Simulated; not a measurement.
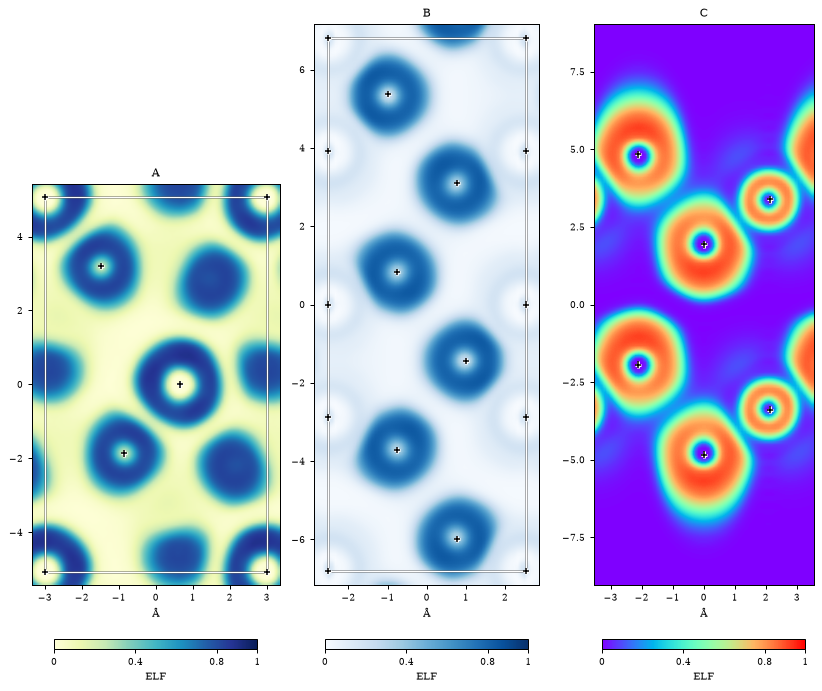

The ELF of 3 systems, each on a plane through atoms (crosses mark nuclei in the plane).

Method: DFT PBE, scalar-relativistic, plane waves, PAW.

System 1: Ga2O3, the (010) plane of the conventional cell. Space group R-3c.

```
Ga O
1.0
     5.05756    0.00000    0.00000
    -2.52878    4.37998    0.00000
     0.00000    0.00000   13.62284
Ga O
12 18
Direct
  0.66667 0.33333 0.18917
  0.33333 0.66667 0.52251
  0.00000 0.00000 0.85584
  0.33333 0.66667 0.31083
  0.00000 0.00000 0.64416
  0.66667 0.33333 0.97749
  0.00000 0.00000 0.14416
  0.66667 0.33333 0.47749
  0.33333 0.66667 0.81083
  0.33333 0.66667 0.02251
  0.00000 0.00000 0.35584
  0.66667 0.33333 0.68917
  0.96980 0.33333 0.08333
  0.63646 0.66667 0.41667
  0.30313 0.00000 0.75000
  0.66667 0.63646 0.08333
  0.33333 0.96980 0.41667
  0.00000 0.30313 0.75000
  0.36354 0.03020 0.08333
  0.03020 0.36354 0.41667
  0.69687 0.69687 0.75000
  0.69687 0.00000 0.25000
  0.36354 0.33333 0.58333
  0.03020 0.66667 0.91667
  0.00000 0.69687 0.25000
  0.66667 0.03020 0.58333
  0.33333 0.36354 0.91667
  0.30313 0.30313 0.25000
  0.96980 0.63646 0.58333
  0.63646 0.96980 0.91667
```

System 2: ZrS2 (slab), the (110) plane of the calculation cell, a cut from vacuum to vacuum. 

```xyz
6
Lattice="3.6854 0.0000 0.0000 -1.8427 3.1917 0.0000 0.0000 0.0000 43.2818" Properties=species:S:1:pos:R:3 pbc="T T T"
S     1.8427    1.0639   16.8089
Zr    0.0000    0.0000   18.2567
S     0.0000    2.1278   19.7049
S     1.8427    1.0639   23.5769
Zr    0.0000    0.0000   25.0251
S     0.0000    2.1278   26.4729
```

System 3: LaInO3, the (011) plane of the conventional cell. Space group Pnma.

```
La In O
1.0
     6.00845    0.00000    0.00000
     0.00000    8.34511    0.00000
     0.00000    0.00000    5.76976
La In O
4 4 12
Direct
  0.94472 0.25000 0.01708
  0.55528 0.75000 0.51708
  0.44472 0.25000 0.48292
  0.05528 0.75000 0.98292
  0.00000 0.00000 0.50000
  0.50000 0.00000 0.00000
  0.50000 0.50000 0.00000
  0.00000 0.50000 0.50000
  0.04997 0.25000 0.61902
  0.45003 0.75000 0.11902
  0.54997 0.25000 0.88098
  0.95003 0.75000 0.38098
  0.19729 0.06314 0.19509
  0.30271 0.93686 0.69509
  0.69729 0.43686 0.30491
  0.80271 0.56314 0.80491
  0.80271 0.93686 0.80491
  0.69729 0.06314 0.30491
  0.30271 0.56314 0.69509
  0.19729 0.43686 0.19509
```

Which map belongs to which system?

Panel A is system 3, LaInO3: the plane holds La and O. La–O (2.41 Å): the ELF is about 0.25 at the midpoint; a largely ionic contact. Panel B is system 1, Ga2O3: the plane holds Ga and O. Ga–O (1.95 Å): the ELF peaks at about 0.85 in the valence shell of O, 0.6 Å from its nucleus, and is about 0.35 at the midpoint. Panel C is system 2, ZrS2: the plane holds S and Zr. Zr–S (2.57 Å): the ELF peaks at about 0.85 in the valence shell of S, 0.8 Å from its nucleus, and is about 0.40 at the midpoint.

Time and hardware: 3 timed runs behind this (PBE cell relaxation; inputs of 6 to 20 atoms) needed 21 to 88 s of wall time each, on 2 to 8 threads of various Arm Neoverse and Intel Xeon processors. Launch command of the longest: `dft run input.yaml --threads 2 --pin off --max-ram 5120MiB --backend cpu --events-out ev --progress --plain --runs-dir out`. The hosts were shared with other jobs. The program was a development build.
